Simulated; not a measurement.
# Zr (P-1): settings compared

The runs below take Zr through band structure, with PBE, PBEsol, RPBE.

All numbers are computed with an electronic-structure code; they aren't measurements. Logs are shortened: lines on timing, memory, paths and dates and some standing lists are left out, and cuts for length are marked.

## 1. The cell of the first run

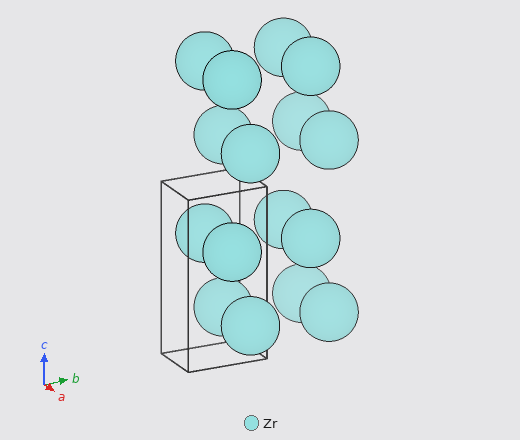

The structure, seen slightly off an axis (zirconium light teal).

## 2. Band structure, PBE (atom 2 moved 0.06 Å)

Input file input.yaml:

```yaml
crystal:
  lattice:
    - [3.23199822, 0.0, 0.0]
    - [-1.61599911, 2.79899257, 0.0]
    - [0.0, 0.0, 5.147]
  atoms:
    - { symbol: Zr, position: [0.33465424, 0.67413001, 0.25389985] }
    - { symbol: Zr, position: [0.66534576, 0.32586999, 0.74610015] }
hamiltonian:
  xc: pbe
  pseudopotentials: { kind: paw }
kpoints:
  mp_grid: { grid: [9, 9, 5] }
  band_path:
    path:
      - [[0.0, 0.0, 0.0], [0.5, 0.0, 0.0], [0.3333333333, 0.3333333333, 0.0], [0.0, 0.0, 0.0], [0.0, 0.0, 0.5], [0.5, 0.0, 0.5], [0.3333333333, 0.3333333333, 0.5], [0.0, 0.0, 0.5]]
      - [[0.5, 0.0, 0.5], [0.5, 0.0, 0.0]]
      - [[0.3333333333, 0.3333333333, 0.0], [0.3333333333, 0.3333333333, 0.5]]
    npoints: 14
scf:
  occupations: { method: fermi_dirac, width: 0.05 }
  n_extra_bands: 6
output:
  forces: true
  stress: true
  eigenvalues: true
  fatbands: false
```

Potentials or basis: built-in PAW.

Started as:

```
> dft run input.yaml --threads 2 --pin off --max-ram 5632MiB --backend cpu --events-out ev --progress --plain --runs-dir out
```

What it wrote:

```text
Warning: RAYON_NUM_THREADS=2 ignored (pool sized by the plan → 2); use --threads N
scf.n_extra_bands = 6 over 12 filled bands (N_el = 24.0): the run solves 18 bands
Engine: dft, aarch64-unknown-linux-gnu
Pseudopotentials: kind: paw
Pseudopotential: Zr, paw, valence charge 12, recommended cutoff 420 eV (normal), Zr.paw
Functional definition: PBE
  parameter kappa = 0.804
  parameter beta = 0.06672455060314922
  exchange = pbe_x(kappa = kappa, mu = beta*pi^2/3)
  correlation = pbe_c(beta = beta)
Crystal: 2 atoms, lattice volume = 46.562 Å³
Basis set: ecut = 420 eV, 929 PW (Γ), exchange–correlation on 48×48×72 points (8 copies of the dense FFT grid, shifted against one another)
Bands: 18, of which v1, the nominal top of the filled ones, is band 12 counted from 1 (11 counted from 0)
Symmetry: 2 space group operations
Space group: P-1 (ITA 2), of the structure as read, at distance tolerance 3.6e-5 Å
k-points: 203 of 405
Non-local potential: Zr, projectors of the file, l = 0: 3, l = 1: 2, l = 2: 2, l = 3: 2
PAW form: soft (Blöchl's): semilocal exchange-correlation on the pseudo side does not see the compensation charge
PAW one-centre angular grid: Zr, 590 points (default); XC on 64 Gauss nodes
Initial density: superposition of atomic densities (neutral atoms: chi_scale 0, normalization atom), corrected by the library's trained network
Initial wavefunctions: pseudopotential atomic-orbital guess
Functional: x = pbe(κ = 0.804, μ = 0.2195149727645171), c = pbe(β = 0.06672455060314922)
SCF iter   1: F=—  HF=-8367.680461 eV  |F-HF|=—  |Δ(HF+E_count)|=         —  Δρ=3.17e-3  dr2=2.26e-3  ethr=1.77e-3  ⟨swp⟩=5.0  Hψ=15291  notcnv=0
preconditioner: auto → Kerker (q_TF=auto, 2.443 Å⁻¹)  [metal: Δε(μ)=0.009 eV  Ē_g=4.030 eV  σ=0.050 eV  W_gap=0.04  n_scr=10 (ndim 8)  ℏωp=15.4 eV  f_vac=0.000  D(μ)=1.88/eV (n_scr^D=22)]
SCF iter   2: F=—  HF=-8367.679712 eV  |F-HF|=—  |Δ(HF+E_count)|=   7.50e-4  Δρ=1.90e-3  dr2=8.61e-4  ethr=9.43e-6  ⟨swp⟩=2.8  Hψ=7332  notcnv=0
SCF iter   3: F=—  HF=-8367.680019 eV  |F-HF|=—  |Δ(HF+E_count)|=   3.07e-4  Δρ=2.87e-4  dr2=2.91e-5  ethr=3.59e-6  ⟨swp⟩=2.3  Hψ=5214  notcnv=0
SCF iter   4: F=—  HF=-8367.680011 eV  |F-HF|=—  |Δ(HF+E_count)|=   7.89e-6  Δρ=1.00e-4  dr2=3.95e-6  ethr=1.21e-7  ⟨swp⟩=2.6  Hψ=5794  notcnv=0
iter 5 did not close the SCF: its close was put off for the readings that it lacked (scf_convergence_deferred on its scf_iter line)
SCF iter   5: F=-8367.680011 eV  HF=-8367.680011 eV  |F-HF|=1.31e-8  |Δ(HF+E_count)|=   3.06e-7  Δρ=1.34e-5  dr2=4.99e-8  ethr=1.65e-8  ⟨swp⟩=3.0  Hψ=6177  notcnv=0
SCF iter   6: F=-8367.680011 eV  HF=-8367.680011 eV  |F-HF|=1.04e-9  |Δ(HF+E_count)|=   1.93e-8  Δρ=2.90e-6  dr2=2.91e-9  ethr=2.08e-10  ⟨swp⟩=2.1  Hψ=11035  notcnv=0
SCF 1 converged in 6 iterations: F = -8367.680011 eV  dr2 = 2.91e-9
NSCF: frozen V_eff on 129 k-points
SCF converged after 6 iterations
Free energy (F): -8367.680011 eV
Harris-Foulkes:  -8367.680011 eV  (|F-HF|=1.04e-9)
Internal energy: -8367.664412 eV  (E = F + TS)
E sigma→0 (E₀):  -8367.672211 eV
Entropy (-TS):   -0.015599 eV (-7.799 meV/atom)
Fermi energy:    14.016443 eV
--- Per-component energies (eV) ---
  E_band       = -193.734099
  E_kinetic    = 665.267495
  E_local      = -1254.583010  (includes V_loc(G=0)·N_el)
  E_nonlocal   = 161.041673
  E_hartree    = 388.504845
  E_xc         = -322.936900
  E_vxc        = -381.343454  (∫ρ·V_xc dr)
  E_paw        = -5908.245575  (= ΣΔE_a)
  E_vpaw       = -161.125323  (= ΣTr[D̂ρ^β])
  E_aug_tail   = 0.000049  (compensation charges beyond the density's cutoff)
  E_ewald      = -2096.712989
  E_smearing   = -0.015599  (= −TS)
  E_closure    = 0.000000  (closes the sum)
  Σ components = -8367.680011   (vs F -8367.680011, Δ=0.00e0)
--- Forces (eV/Å), atoms counted from 1 ---
  atom   1  Zr     0.01431823    -0.03695542    -0.16149194
  atom   2  Zr    -0.01431823     0.03695542     0.16149194
  max |Σ_I F_I| component: 0.00e0 eV/Å
--- Stress (GPa, compression-positive) ---
       -0.100090       0.105714      -0.004583
        0.105714       0.522787       0.012521
       -0.004583       0.012521       1.185584
  P = ⅓ Tr σ = 0.5361 GPa (5.361 kbar)
--- Band table (eV; the first three rows and the last of 203) ---
  k-point 0: bands = ["-34.8198", "-34.6635", "-13.3522", "-12.4885", "-12.4720", "-12.3432", "-12.3405", "-12.3323", "8.3590", "10.9751", "14.8407", "14.8883", "14.9554", "15.2335", "15.5143", "15.5925", "16.0600", "16.2476"]
  k-point 1: bands = ["-34.8054", "-34.6785", "-13.2620", "-12.4749", "-12.4604", "-12.4417", "-12.3553", "-12.3471", "8.6883", "10.9352", "14.5607", "14.7157", "14.7435", "14.8357", "15.2859", "15.3670", "16.5189", "16.7047"]
  k-point 2: bands = ["-34.7681", "-34.7165", "-13.0230", "-12.7022", "-12.4365", "-12.4291", "-12.3865", "-12.3849", "9.5535", "10.5130", "13.9568", "14.3149", "14.6770", "14.6927", "14.8916", "14.9506", "17.4409", "17.5866"]
  k-point 202: bands = ["-34.6928", "-34.6365", "-13.1525", "-13.0241", "-12.8207", "-12.6939", "-12.5280", "-12.4851", "11.1937", "11.9330", "12.4562", "13.2870", "14.4651", "14.9453", "15.2497", "17.5704", "18.1938", "18.6474"]
```

Wall time 4.5 s (2 threads of Arm Neoverse V2, shared host); peak memory 0.41 GiB.

What came out:

- Free energy: -8367.6800 eV
- Pressure: 0.5 GPa
- Largest force: 0.166 eV/Å
- Band gap on the k mesh: none (metal or under the smearing width)

Forces in eV/Å, atoms in the order of the input:
```
Zr   0.014 -0.037 -0.161
Zr  -0.014  0.037  0.161
```

Levels at the corners of the path, in eV from the Fermi level:
```csv
point,band 10,band 11,band 12,band 13,band 14,band 15
Γ,-3.04,0.82,0.87,0.94,1.22,1.50
M,-2.52,-2.16,-0.22,0.52,0.80,1.46
K,-1.37,-1.37,-1.14,0.20,0.31,1.79
Γ,-3.04,0.82,0.87,0.94,1.22,1.50
A,-3.94,-0.11,0.18,0.73,0.74,0.76
L,-2.85,-1.14,-1.00,1.60,1.63,2.10
H,-1.45,-1.35,-1.22,-0.04,-0.04,1.92
A,-3.94,-0.11,0.18,0.73,0.74,0.76
L,-2.85,-1.14,-1.00,1.60,1.63,2.10
M,-2.52,-2.16,-0.22,0.52,0.80,1.46
K,-1.37,-1.37,-1.14,0.20,0.31,1.79
H,-1.45,-1.35,-1.22,-0.04,-0.04,1.92
```

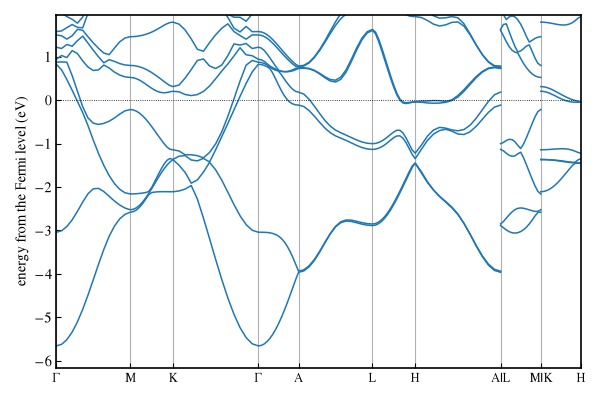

Bands along the path. Deeper bands lie below the picture.

## 3. Band structure, PBEsol (atom 2 moved 0.06 Å)

Changes to input.yaml since step 2:

```diff
@@ -9,3 +9,3 @@
 hamiltonian:
-  xc: pbe
+  xc: pbesol
   pseudopotentials: { kind: paw }
@@ -26,2 +26,2 @@
   eigenvalues: true
-  fatbands: false
+  fatbands: true
```

Potentials or basis: built-in PAW.

Started as:

```
> dft run input.yaml --threads 2 --pin off --max-ram 5632MiB --backend cpu --events-out ev --progress --plain --runs-dir out
```

What it wrote:

```text
Warning: RAYON_NUM_THREADS=2 ignored (pool sized by the plan → 2); use --threads N
scf.n_extra_bands = 6 over 12 filled bands (N_el = 24.0): the run solves 18 bands
[... 3 set-up lines as earlier in the session ...]
Functional definition: PBEsol
  exchange = pbesol_x
  correlation = pbesol_c
Crystal: 2 atoms, lattice volume = 46.562 Å³
Basis set: ecut = 420 eV, 929 PW (Γ), exchange–correlation on 48×48×72 points (8 copies of the dense FFT grid, shifted against one another)
Bands: 18, of which v1, the nominal top of the filled ones, is band 12 counted from 1 (11 counted from 0)
[... 2 set-up lines as earlier in the session ...]
k-points: 203 of 405
[... 2 set-up lines as earlier in the session ...]
PAW frozen core: Zr, regenerated for the run's functional, and the local potential with it (the file was generated under x = pbe(κ = 0.804, μ = 0.2195149727645171), c = pbe(β = 0.06672455060314922))
[... 3 set-up lines as earlier in the session ...]
Functional: x = pbesol(κ = 0.804, μ = 0.12345679012345678), c = pbesol(β = 0.046)
SCF iter   1: F=—  HF=-8257.264367 eV  |F-HF|=—  |Δ(HF+E_count)|=         —  Δρ=3.57e-3  dr2=2.96e-3  ethr=1.77e-3  ⟨swp⟩=5.0  Hψ=15294  notcnv=0
preconditioner: auto → Kerker (q_TF=auto, 2.443 Å⁻¹)  [metal: Δε(μ)=0.033 eV  Ē_g=4.046 eV  σ=0.050 eV  W_gap=0.16  n_scr=10 (ndim 8)  ℏωp=15.4 eV  f_vac=0.000  D(μ)=1.91/eV (n_scr^D=22)]
SCF iter   2: F=—  HF=-8257.263028 eV  |F-HF|=—  |Δ(HF+E_count)|=   1.34e-3  Δρ=2.07e-3  dr2=9.65e-4  ethr=1.23e-5  ⟨swp⟩=2.8  Hψ=7501  notcnv=0
SCF iter   3: F=—  HF=-8257.263036 eV  |F-HF|=—  |Δ(HF+E_count)|=   7.67e-6  Δρ=2.09e-4  dr2=1.97e-5  ethr=4.02e-6  ⟨swp⟩=2.5  Hψ=4447  notcnv=0
SCF iter   4: F=—  HF=-8257.263030 eV  |F-HF|=—  |Δ(HF+E_count)|=   6.12e-6  Δρ=7.75e-5  dr2=2.03e-6  ethr=8.21e-8  ⟨swp⟩=2.9  Hψ=5844  notcnv=0
iter 5 did not close the SCF: its close was put off for the readings that it lacked (scf_convergence_deferred on its scf_iter line)
SCF iter   5: F=-8257.263030 eV  HF=-8257.263030 eV  |F-HF|=5.10e-9  |Δ(HF+E_count)|=   3.25e-7  Δρ=9.67e-6  dr2=3.29e-8  ethr=8.46e-9  ⟨swp⟩=2.7  Hψ=6143  notcnv=0
SCF iter   6: F=-8257.263030 eV  HF=-8257.263030 eV  |F-HF|=8.46e-10  |Δ(HF+E_count)|=  6.40e-10  Δρ=2.30e-6  dr2=1.84e-9  ethr=1.37e-10  ⟨swp⟩=2.0  Hψ=10770  notcnv=0
SCF 1 converged in 6 iterations: F = -8257.263030 eV  dr2 = 1.84e-9
NSCF: frozen V_eff on 129 k-points
SCF converged after 6 iterations
Free energy (F): -8257.263030 eV
Harris-Foulkes:  -8257.263030 eV  (|F-HF|=8.46e-10)
Internal energy: -8257.247011 eV  (E = F + TS)
E sigma→0 (E₀):  -8257.255021 eV
Entropy (-TS):   -0.016018 eV (-8.009 meV/atom)
Fermi energy:    13.882610 eV
--- Per-component energies (eV) ---
  E_band       = -195.658925
  E_kinetic    = 664.729406
  E_local      = -1257.319390  (includes V_loc(G=0)·N_el)
  E_nonlocal   = 164.443303
  E_hartree    = 387.888440
  E_xc         = -320.157693
  E_vxc        = -379.675506  (∫ρ·V_xc dr)
  E_paw        = -5800.449576  (= ΣΔE_a)
  E_vpaw       = -163.612751  (= ΣTr[D̂ρ^β])
  E_aug_tail   = 0.000047  (compensation charges beyond the density's cutoff)
  E_ewald      = -2096.712989
  E_core_change = 0.331441  (= ΣΔE_core)
  E_smearing   = -0.016018  (= −TS)
  E_closure    = 0.000000  (closes the sum)
  Σ components = -8257.263030   (vs F -8257.263030, Δ=0.00e0)
--- Forces (eV/Å), atoms counted from 1 ---
  atom   1  Zr     0.01295555    -0.03317267    -0.14663455
  atom   2  Zr    -0.01295555     0.03317267     0.14663455
  max |Σ_I F_I| component: 0.00e0 eV/Å
--- Stress (GPa, compression-positive) ---
       -3.831936       0.098892      -0.003696
        0.098892      -3.244150       0.009867
       -0.003696       0.009867      -2.594839
  P = ⅓ Tr σ = -3.2236 GPa (-32.236 kbar)
--- Band table (eV; the first three rows and the last of 203) ---
  k-point 0: bands = ["-34.8556", "-34.6977", "-13.4160", "-12.5438", "-12.5270", "-12.3967", "-12.3934", "-12.3858", "8.2074", "10.8321", "14.7033", "14.7514", "14.8241", "15.1108", "15.3786", "15.4567", "15.9200", "16.1084"]
  k-point 1: bands = ["-34.8410", "-34.7128", "-13.3249", "-12.5300", "-12.5153", "-12.4958", "-12.4090", "-12.4008", "8.5378", "10.7912", "14.4350", "14.5771", "14.6052", "14.7047", "15.1492", "15.2304", "16.3822", "16.5688"]
  k-point 2: bands = ["-34.8033", "-34.7512", "-13.0834", "-12.7592", "-12.4912", "-12.4836", "-12.4405", "-12.4390", "9.4053", "10.3669", "13.8290", "14.1840", "14.5378", "14.5534", "14.7533", "14.8122", "17.3104", "17.4570"]
  k-point 202: bands = ["-34.7272", "-34.6704", "-13.2146", "-13.0850", "-12.8792", "-12.7513", "-12.5834", "-12.5400", "11.0497", "11.7958", "12.3227", "13.1568", "14.3266", "14.8086", "15.1103", "17.4467", "18.0721", "18.5302"]
```

fatbands.tsv:

```text
# ik	k_distance	band	e_minus_ef	zr0_l0_4S	zr0_l0_5S	zr0_l1_4P	zr0_l2_4D	zr1_l0_4S	zr1_l0_5S	zr1_l1_4P	zr1_l2_4D
# fermi_ev = 13.882610
# lock_threshold_ev = 1e-12
[... 2072 lines left out ...]
114	7.353661	4	-26.835565	0.000027	0.002935	0.484650	0.012325	0.000027	0.002935	0.484650	0.012325
114	7.353661	5	-26.700061	0.000001	0.000158	0.492238	0.007538	0.000001	0.000158	0.492238	0.007538
114	7.353661	6	-26.659159	0.000000	0.000001	0.494713	0.005201	0.000000	0.000001	0.494713	0.005201
114	7.353661	7	-26.655165	0.000000	0.000085	0.492513	0.007344	0.000000	0.000085	0.492513	0.007344
114	7.353661	8	-2.114778	0.000000	0.000000	0.000067	0.497714	0.000000	0.000000	0.000067	0.497714
114	7.353661	9	-1.365518	0.000792	0.047661	0.014687	0.429346	0.000792	0.047661	0.014687	0.429346
114	7.353661	10	-1.361173	0.000582	0.046331	0.015106	0.430057	0.000582	0.046331	0.015106	0.
```

Wall time 5.1 s (2 threads of Arm Neoverse V2, shared host); peak memory 0.41 GiB.

What came out:

```yaml
Free_energy: -8257.2630 eV
Pressure: -3.2 GPa
Largest_force: 0.151 eV/Å
Band_gap_on_the_k_mesh: none (metal or under the smearing width)
```

Forces in eV/Å, atoms in the order of the input:
```
Zr   0.013 -0.033 -0.147
Zr  -0.013  0.033  0.147
```

Stress tensor (GPa, compression positive):
```
-3.83  0.10  0.00
 0.10 -3.24  0.01
 0.00  0.01 -2.59
```

Levels at the corners of the path, in eV from the Fermi level:
| point | band 9 | band 10 | band 11 | band 12 | band 13 | band 14 | band 15 | band 16 |
| --- | --- | --- | --- | --- | --- | --- | --- | --- |
| Γ | -5.68 | -3.05 | 0.82 | 0.87 | 0.94 | 1.23 | 1.50 | 1.57 |
| M | -2.58 | -2.53 | -2.16 | -0.21 | 0.51 | 0.79 | 1.46 | 4.90 |
| K | -2.11 | -1.37 | -1.36 | -1.14 | 0.20 | 0.30 | 1.79 | 4.27 |
| Γ | -5.68 | -3.05 | 0.82 | 0.87 | 0.94 | 1.23 | 1.50 | 1.57 |
| A | -3.98 | -3.95 | -0.11 | 0.19 | 0.72 | 0.74 | 0.76 | 0.78 |
| L | -2.90 | -2.86 | -1.14 | -1.00 | 1.61 | 1.63 | 2.09 | 2.31 |
| H | -1.47 | -1.46 | -1.35 | -1.22 | -0.03 | -0.03 | 1.92 | 2.13 |
| A | -3.98 | -3.95 | -0.11 | 0.19 | 0.72 | 0.74 | 0.76 | 0.78 |
| L | -2.90 | -2.86 | -1.14 | -1.00 | 1.61 | 1.63 | 2.09 | 2.31 |
| M | -2.58 | -2.53 | -2.16 | -0.21 | 0.51 | 0.79 | 1.46 | 4.90 |
| K | -2.11 | -1.37 | -1.36 | -1.14 | 0.20 | 0.30 | 1.79 | 4.27 |
| H | -1.47 | -1.46 | -1.35 | -1.22 | -0.03 | -0.03 | 1.92 | 2.13 |

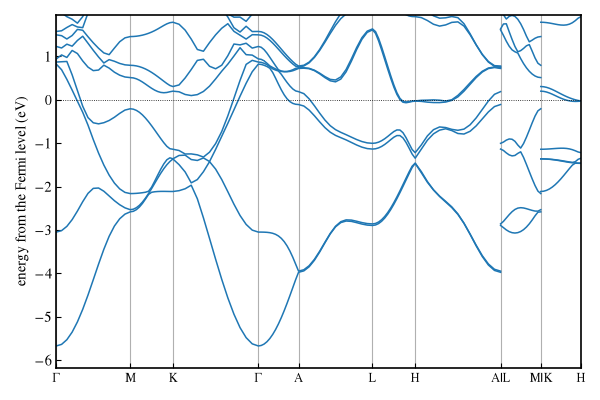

Bands along the path. Deeper bands lie below the picture.

(Continued in part 2 of 2.)
